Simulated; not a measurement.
**Single-point calculation of Ti₂₆O₂₇ (charge −2) (part 3 of 3)**

Continued. System: Ti₂₆O₂₇ (defect cell, 53 atoms in the cell, total charge −2). Method: DFT PBE, scalar-relativistic, plane waves, PAW, spin-polarised; cutoff 420 eV, 3×3×2 k-mesh, Gaussian smearing of 0.05 eV, collinear spins. The structure derives from a Materials Project entry.

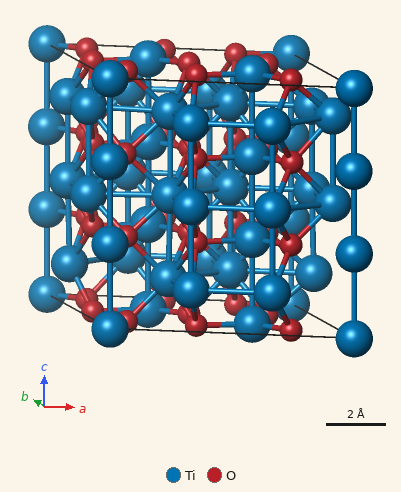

The input geometry (ball-and-stick view of the cell of the calculation, seen slightly off an axis). An atom can appear more than once, as a periodic image.

Notes

The program warns: starting moments were lost or changed. The cell is charged and computed with a neutralising background, so its energy and pressure depend on the cell and aren't those of a real crystal.

Time and hardware: the run behind this (53 atoms in its input) took 1.7 min of wall time on 8 threads of AMD EPYC 9R45 (Zen 5), with a peak memory of 7 GiB. The host was shared, so the time is rough. The program was a development build.
